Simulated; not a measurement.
## Electronic structure of Ta2N in real space

Input file:

```
crystal:
  lattice:
    - [3.112861506, 0.0, 0.0]
    - [-1.556430753, 2.6958171426, 0.0]
    - [0.0, 0.0, 4.869841]
  atoms:
    - { symbol: Ta, position: [0.3333333333, 0.6666666667, 0.254711] }
    - { symbol: Ta, position: [0.6666666667, 0.3333333333, 0.745289] }
    - { symbol: "N", position: [0.0, 0.0, 0.0] }
hamiltonian:
  xc: hse06
  pseudopotentials: { kind: paw }
kpoints:
  mp_grid: { grid: [6, 6, 4] }
scf:
  occupations: { method: fermi_dirac, width: 0.05 }
output:
  forces: true
  stress: true
  eigenvalues: true
  write_density: true
  write_potential: true
  elf: true
  volumetric_format: npy
relax:
  f_tol: 0.01
  max_steps: 40
  cell: { stress_tol: 0.05 }
```

Below, planes, directions and counts refer to the conventional cell (a = 3.09 Å, b = 3.09 Å, c = 4.83 Å, α = 90.00°, β = 90.00°, γ = 120.00°).

The fields are those of the run's last geometry, not of the input's.

Space group P-3m1; a structure from a database of computed crystals, not necessarily the ambient phase.

The calculation used Kohn-Sham DFT of a periodic cell, HSE06, built-in PAW.

The density is the valence pseudo-density of a PAW calculation; it isn't the true density close to the nuclei.

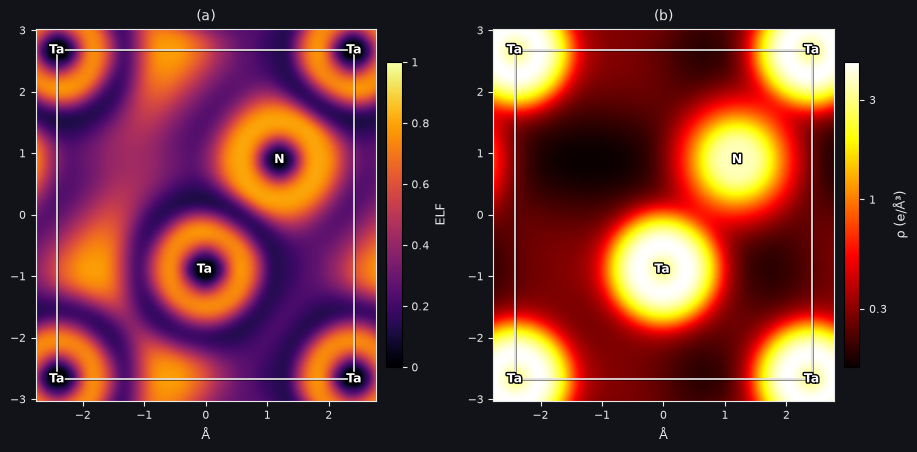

Figure 1. (a) electron localisation function; (b) valence electron density on the (110) plane of the conventional cell.

Q: What do the fields say about this system?

A: The plane passes through Ta and N nuclei.
Ta–N (2.16 Å): ρ at the midpoint is about 0.61 e/Å³; the ELF peaks at about 0.80 in the valence shell of N, 0.6 Å from its nucleus, and drops to about 0.15 between the two atoms: no shared electron pair shows on this line.
Ta–Ta (3.02 Å): ρ is about 0.26 e/Å³ halfway; the ELF is about 0.20 at the midpoint: no shared electron pair shows on this line.
Between the atoms the lowest density in this plane is 0.16 e/Å³.
The ELF has a maximum of about 0.80 in the space between the atoms, 1.8 Å from four Ta atoms, on no atom or two-centre bond.
The features right at Ta lie inside the PAW spheres, where the map follows smoothed inner orbitals and isn't to be read closely.

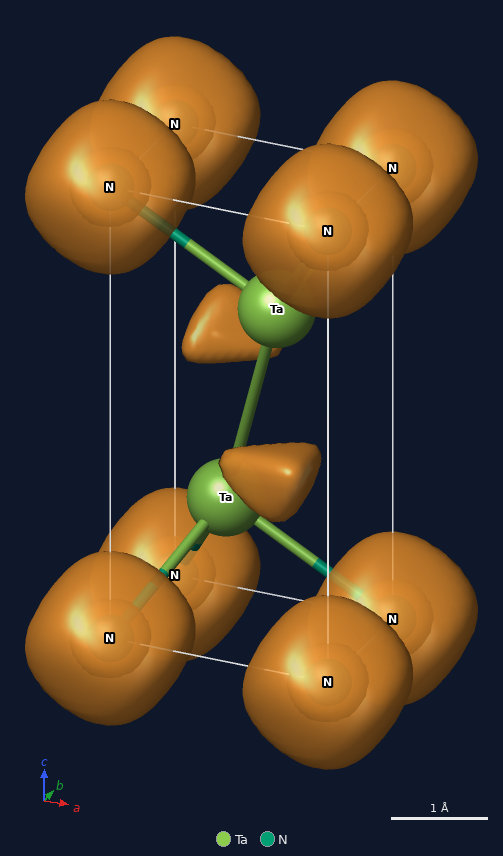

Figure 2. Isosurface of the ELF at 0.65 (orange), seen slightly off an axis. Only the valence region is drawn (cores and ρ < 0.01 e/Å³ removed). Sticks mark near contacts.

Q: What do the ELF domains correspond to?

A: The ELF exceeds this value in one region wrapped around N (its valence shell) and two pockets between the atoms, centred on no nucleus (multi-centre or interstitial), counted in one cell of 3 atoms. Regions shared between cells count once. Along the contacts the grid gives the following. Ta–Ta (2.99 Å): the ELF is about 0.35 at the midpoint.

Q: Does the calculation make it a metal, or give it a gap?

A: It has no gap at the Fermi level in this calculation; for some compounds with open d or f shells that is a failure of the functional, or of the magnetic order tried, and not a property.

Run time: the HSE06 cell relaxation behind this (3 atoms in its input) took 3 min of wall time on one NVIDIA H100 GPU, with 2 threads of AMD EPYC 7R13 (Zen 3). The host was shared, and the program was a development build.
